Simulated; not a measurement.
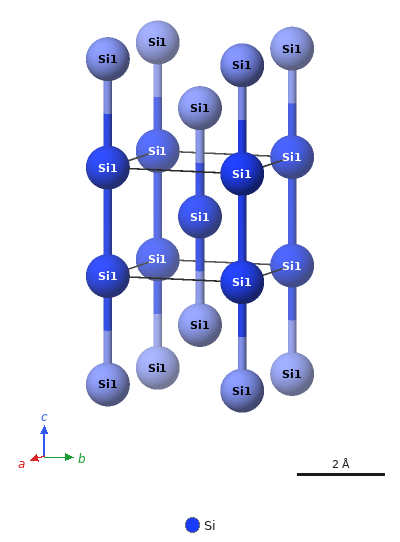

Figure 1. The structure as given in the input (ball-and-stick view of the cell 2 times as large as that of the calculation, set on its symmetry axes, seen slightly off an axis; neighbours outside the cell are drawn fainter; atoms are numbered from 1 in the order of the input). An atom can appear more than once, as a periodic image.

Single-point calculation, with input and output: Si

Si (I4/mmm, 1 atom in the cell), computed with DFT LDA, scalar-relativistic, plane waves, PAW, no spin polarisation.

The structure derives from a Materials Project entry. It belongs to a series of runs on one base structure; here: strain +0.015 along x and y, -0.030 along z, atoms carried along. Figures and captions count atoms from 1; the log counts them from 0 in places.

### What the program printed
```
Engine: dft, aarch64-unknown-linux-gnu
Pseudopotentials: kind: paw
Pseudopotential: Si, paw, valence charge 4, recommended cutoff 420 eV (normal), Si.paw
Functional definition: SPW92
  exchange = slater_x
  correlation = pw_c
Crystal: 1 atoms, lattice volume = 13.954 Å³
Basis set: ecut = 420 eV, 281 PW (Γ)
Bands: 6, of which v1, the nominal top of the filled ones, is band 2 counted from 1 (1 counted from 0)
Symmetry: 16 space group operations
Space group: I4/mmm (ITA 139), of the structure as read, at distance tolerance 2.4e-5 Å
k-points: 1639 of 21952
Non-local potential: Si, projectors of the file, l = 0: 2, l = 1: 2, l = 2: 2
PAW form: soft (Blöchl's): semilocal exchange-correlation on the pseudo side does not see the compensation charge
PAW frozen core: Si, regenerated for the run's functional, and the local potential with it (the file was generated under x = pbe(κ = 0.804, μ = 0.2195149727645171), c = pbe(β = 0.06672455060314922))
PAW one-centre angular grid: Si, 110 points (default); XC on 64 Gauss nodes
Initial density: superposition of atomic densities (neutral atoms: chi_scale 0, normalization atom), corrected by the library's trained network
Initial wavefunctions: pseudopotential atomic-orbital guess
Functional: x = slater, c = lda
SCF iter   1: F=—  HF=-608.252106 eV  |F-HF|=—  |Δ(HF+E_count)|=         —  Δρ=3.99e-3  dr2=1.67e-3  ethr=1.77e-3  ⟨swp⟩=5.0  Hψ=92543  notcnv=0
preconditioner: auto → none  [metal: Δε(μ)=0.009 eV  Ē_g=14.036 eV  σ=0.150 eV  W_gap=0.03  n_scr=0 (ndim 8)  ℏωp=19.9 eV  f_vac=0.000  D(μ)=0.40/eV (n_scr^D=0)]
SCF iter   2: F=—  HF=-608.251515 eV  |F-HF|=—  |Δ(HF+E_count)|=   5.91e-4  Δρ=1.66e-3  dr2=2.47e-4  ethr=4.17e-5  ⟨swp⟩=1.1  Hψ=23099  notcnv=0
SCF iter   3: F=—  HF=-608.251429 eV  |F-HF|=—  |Δ(HF+E_count)|=   8.66e-5  Δρ=1.59e-4  dr2=1.19e-6  ethr=6.17e-6  ⟨swp⟩=2.0  Hψ=12782  notcnv=0
SCF iter   4: F=—  HF=-608.251430 eV  |F-HF|=—  |Δ(HF+E_count)|=   7.91e-7  Δρ=1.89e-5  dr2=4.37e-8  ethr=2.97e-8  ⟨swp⟩=2.0  Hψ=12552  notcnv=0
iter 5 did not close the SCF: its close was put off for the readings that it lacked (scf_convergence_deferred on its scf_iter line)
SCF iter   5: F=-608.251430 eV  HF=-608.251430 eV  |F-HF|=2.02e-9  |Δ(HF+E_count)|=   1.59e-8  Δρ=5.90e-6  dr2=4.22e-9  ethr=1.09e-9  ⟨swp⟩=1.0  Hψ=9526  notcnv=0
SCF iter   6: F=-608.251430 eV  HF=-608.251430 eV  |F-HF|=0.00e0  |Δ(HF+E_count)|=   1.65e-9  Δρ=9.02e-8  dr2=8.72e-13  ethr=1.05e-10  ⟨swp⟩=4.6  Hψ=41171  notcnv=0
SCF 1 converged in 6 iterations: F = -608.251430 eV  dr2 = 8.72e-13
  greatest PAW one-centre occupation: 0.676 electrons in one spin orbital (limit 2), on the Si atom at site 0 (counted from 0), in its partial waves of l = 0
```

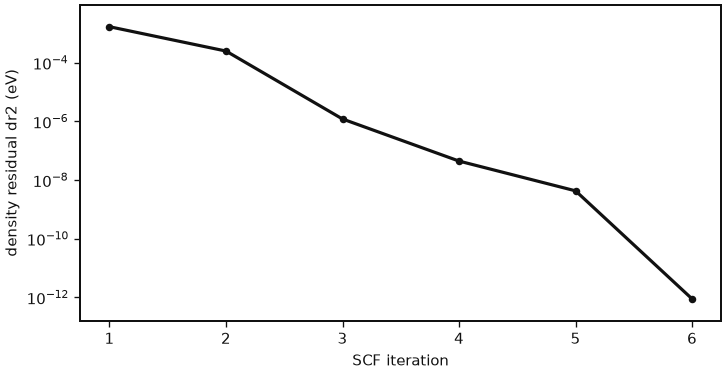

Figure 2. Convergence of the self-consistent field: density residual dr2 against the SCF iteration. The residual falls at every step.

```
SCF converged after 6 iterations
Free energy (F): -608.251430 eV
Harris-Foulkes:  -608.251430 eV  (|F-HF|=0.00e0)
Internal energy: -608.246898 eV  (E = F + TS)
E sigma→0 (E₀):  -608.249164 eV
Entropy (-TS):   -0.004532 eV (-4.532 meV/atom)
Fermi energy:    10.957340 eV
--- Per-component energies (eV) ---
  E_band       = 20.514408
  E_kinetic    = 42.309925
  E_local      = 1.676354  (includes V_loc(G=0)·N_el)
  E_nonlocal   = 26.498841
  E_hartree    = 0.640280
  E_xc         = -56.161895
  E_vxc        = -48.859307  (∫ρ·V_xc dr)
  E_paw        = -485.609412  (= ΣΔE_a)
  E_vpaw       = -2.391972  (= ΣTr[D̂ρ^β])
  E_aug_tail   = 0.000006  (compensation charges beyond the density's cutoff)
  E_ewald      = -137.685328
  E_core_change = 0.084331  (= ΣΔE_core)
  E_smearing   = -0.004532  (= −TS)
  E_closure    = 0.000000  (closes the sum)
  Σ components = -608.251430   (vs F -608.251430, Δ=0.00e0)
--- Forces (eV/Å), atoms counted from 1 ---
  atom   1  Si     0.00000000    -0.00000000    -0.00000000
  max |Σ_I F_I| component: 6.90e-31 eV/Å
--- Stress (GPa, compression-positive) ---
       -0.672219      -0.000000      -0.000000
       -0.000000      -0.672219       0.000000
       -0.000000       0.000000       2.811849
  P = ⅓ Tr σ = 0.4891 GPa (4.891 kbar)
--- Band table (eV; the first three rows and the last of 1639) ---
  k-point 0: bands = ["-3.7694", "19.7445", "20.1671", "20.1671", "22.9254", "25.6631"]
  k-point 1: bands = ["-3.7361", "18.7010", "20.1910", "20.9172", "23.1760", "25.4009"]
  k-point 2: bands = ["-3.6362", "17.3492", "20.2623", "21.4432", "23.8527", "24.8907"]
  k-point 1638: bands = ["8.1009", "8.1009", "8.4930", "11.9363", "16.8510", "19.0594"]
```

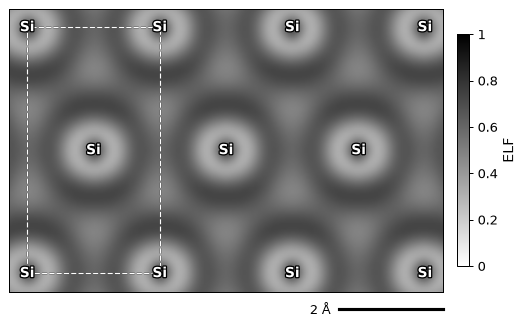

Figure 3. ELF on the (110) plane of the conventional cell. Si–Si (2.53 Å): the ELF peaks at about 0.65 between the atoms. The plotted fields are those of the smooth pseudo-waves, so they aren't physical inside the PAW spheres.

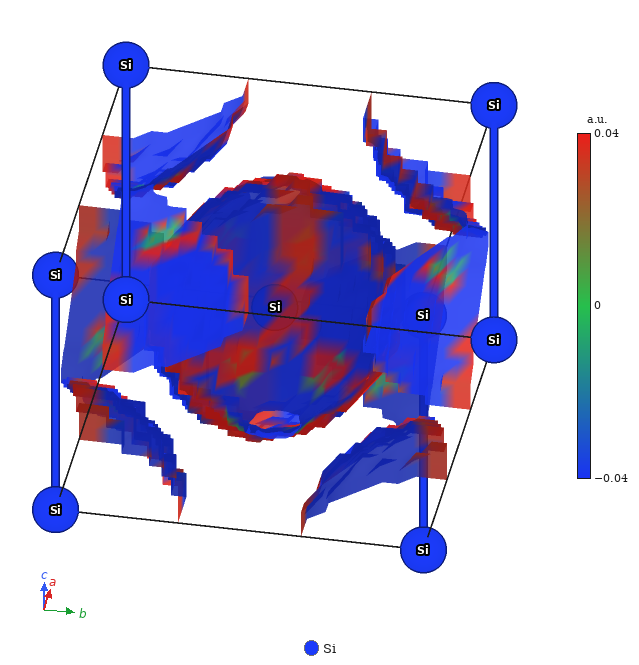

Figure 4. Non-covalent interaction (NCI) plot: the surface where the reduced density gradient is 0.4, for densities under 0.05 a.u., coloured by sign(λ₂)ρ; seen at an oblique angle. The outline is the cell set on symmetry axes.

The run was set up as follows.

### Input file
```yaml
crystal:
  lattice:
    - [-1.660197885, 1.660197885, 1.2656679211]
    - [1.660197885, -1.660197885, 1.2656679211]
    - [1.660197885, 1.660197885, -1.2656679211]
  atoms:
    - { symbol: Si, position: [0.0, 0.0, 0.0] }
basis:
  ecutwfc: 420
kpoints:
  mp_grid: { grid: [28, 28, 28] }
hamiltonian:
  xc: lda
scf:
  occupations: { method: gaussian, width: 0.15 }
output:
  forces: true
  stress: true
  eigenvalues: true
  write_density: true
  write_potential: true
  elf: true
  volumetric_format: npy
```

Launched with:
```bash
dft run input.yaml --threads 2 --pin off --max-ram 5120MiB --backend cpu --events-out ev --progress --plain --runs-dir out
```

### Results in brief

| quantity | value |
| --- | --- |
| outcome | converged |
| space group (tolerance 0.01 Å) | I4/mmm (139) |
| electrons treated | 4 |
| free energy | −608.2514 eV |
| Fermi energy | 10.957 eV |
| gap on the k-point mesh | none (metallic) |
| pressure | 0.49 GPa |
| largest force (length of the vector) | under 0.001 eV/Å |
| hardware | 2 threads of Arm Neoverse V2, 24 GiB of memory available, shared host |
| wall time | 5.7 s (CPU time 11 s) |
| peak memory | 0.46 GiB |
